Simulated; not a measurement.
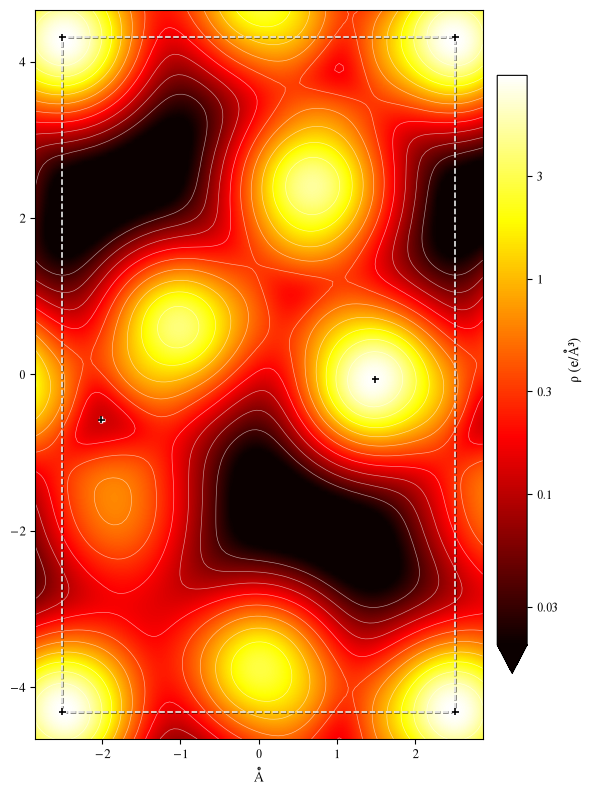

The valence charge density (pseudo) on a plane through atoms (crosses mark nuclei in the plane).

Method: DFT PBEsol, scalar-relativistic, plane waves, PAW.

Candidates:
A. TePt, a = 4.22 Å, b = 4.22 Å, c = 5.54 Å, α = 90.00°, β = 90.00°, γ = 120.00°. Space group P6₃/mmc; PAW files of the earlier set (soft_1).
B. SiO$_{2}$, a = 5.03 Å, b = 5.03 Å, c = 7.01 Å, α = 90.00°, β = 90.00°, γ = 90.00°. Space group P4₁2₁2; PAW files of the earlier set (soft_1).

### Which system is this?

Candidate B: SiO$_{2}$ on the (101̄) plane of the conventional cell, which holds Si and O.

Of two timed runs behind this (PBEsol cell relaxation), the shorter took 25 s of wall time and the longer 71 s, on 4 threads of Arm Neoverse V1 or Arm Neoverse V2. Shared hosts; development build.
